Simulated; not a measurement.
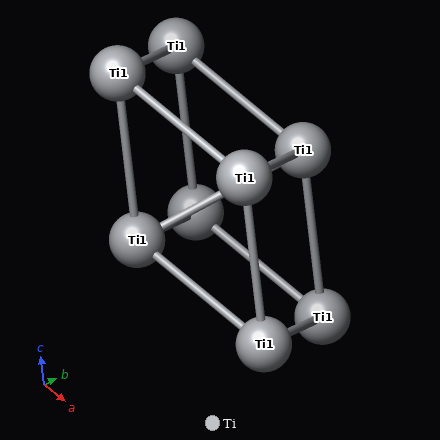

The system is Ti (Im-3m, No. 229; 1 atom in the cell); the picture shows the reference structure. The energy is mapped over two homogeneous strains (x, y and z along the cube axes). First axis: engineering shear strain xy. Second axis: normal strain along z. Nothing is relaxed (symmetry fixes all fractional coordinates). The scan uses a 7 × 7 grid; 28 points were computed and 21 follow by symmetry. Points are written as (first, second). Energies: meV/atom, counted from the lowest grid point. These are results of DFT PBEsol, scalar-relativistic, plane waves, PAW, not measurements. Settings: cutoff 520 eV, k-mesh 20×20×20, gaussian smearing 0.15 eV, no spin polarisation.

Its coordinates:

```yaml
crystal:
  lattice:
    - [-1.60495, 1.60495, 1.60495]
    - [1.60495, -1.60495, 1.60495]
    - [1.60495, 1.60495, -1.60495]
  atoms:
    - { symbol: Ti, position: [0.00000, 0.00000, 0.00000] }
```

Range: engineering shear strain xy from −22.0 to 22.0 %; normal strain along z from −15 to 15 %.

**Predict the map.**

The lowest grid point is at (0.0 %, 0 %). It is the only kind of minimum in the scanned range. The highest grid point, (−22.0 %, −15 %), lies 280 meV/atom above the lowest. Round the minimum the two coordinates are nearly uncoupled.

```tsv
normal strain along z ↓, engineering shear strain xy →	−22.0	−14.7	−7.3	0.0	7.3	14.7	22.0
15	126	106	93	89	93	106	126
10	91	66	49	43	49	66	91
5	73	42	20	12	20	42	73
0	76	37	10	0	10	37	76
−5	105	57	25	14	25	57	105
−10	169	109	71	59	71	109	169
−15	280	204	163	151	163	204	280
```

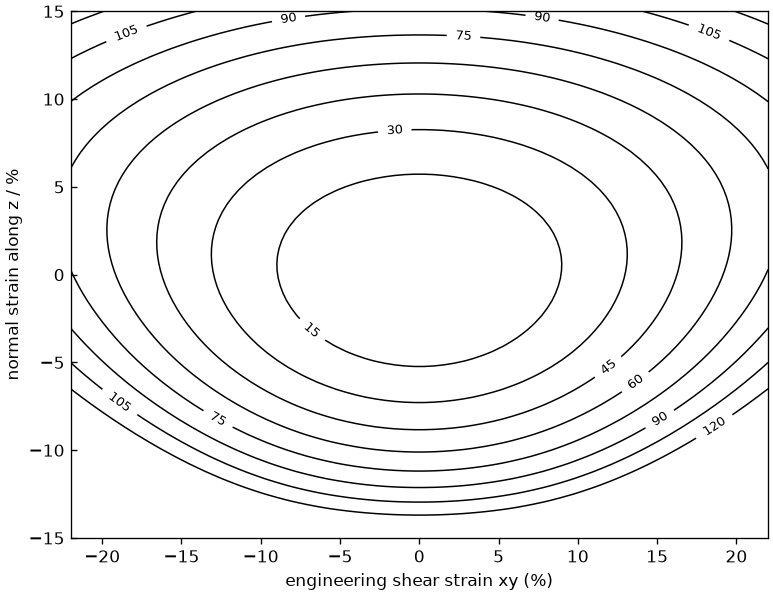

The picture shows contour lines labelled in meV/atom (none above 120). Between grid points the surface is interpolated.

Time for the 28 points that were run: 11 min on 1 thread of Arm Neoverse N1, with other jobs on the host.

PAW datasets: the set soft_1.
